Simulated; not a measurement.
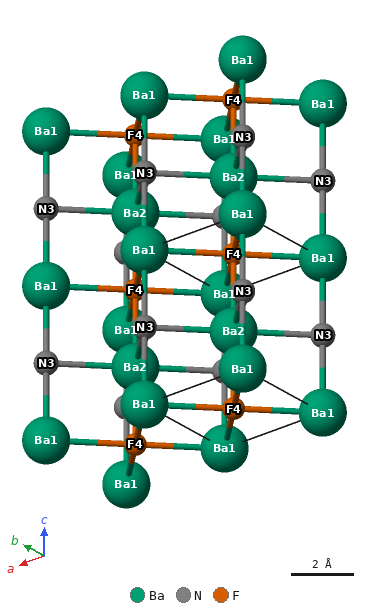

The starting point is a symmetric starting cell of Ba₂NF. The picture is a ball-and-stick view of the cell of the calculation, repeated 2 × 1 × 2 with one cell outlined, seen from a free direction.

Computed with an electronic-structure code, DFT PBEsol, scalar-relativistic, plane waves, PAW. Settings: plane-wave cutoff 420 eV; k-point mesh 10 × 10 × 8; occupations gaussian; smearing width 0.1 eV; no spin polarisation.

Now this is done to it. The cell is strained by +2.8 % along c and −6.2 % across it (volume −9.6 %), the atoms keeping their fractional coordinates. No relaxation follows. The starting cell wasn't computed here and needn't be at equilibrium, so the pressure needn't be due to the change alone.

Question: Predict the response.

Answer: Some distances before and after: Ba–N 2.905 → 2.724 Å, Ba–F 2.905 → 2.724 Å, Ba–N 2.799 → 2.877 Å, Ba–F 2.799 → 2.877 Å. The space group stays P4/mmm (No. 123). The pressure is 1.5 GPa (not all of it need come from the change, since the unchanged cell can be under pressure at this level too). The principal stresses (compression positive) are −4.1 GPa along c and 4.3 GPa across it. All forces vanish by symmetry.

Drawn alike, the variant:

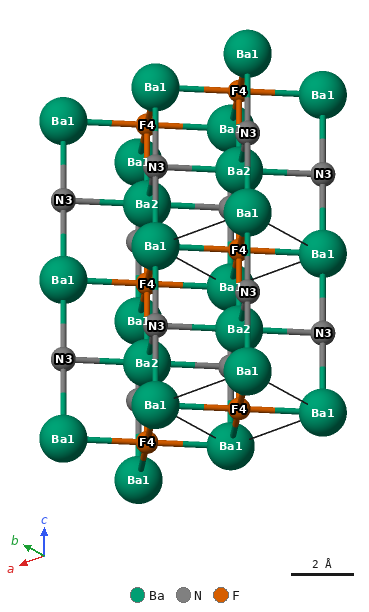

Run time: the PBEsol single point behind this (4 atoms in its input) took 22 s on one thread (processor not recorded). The command was `dft run input.yaml --threads 1 --pin off --max-ram 1331MiB --backend cpu --events-out ev --progress --plain --runs-dir out`. The program was a development build.
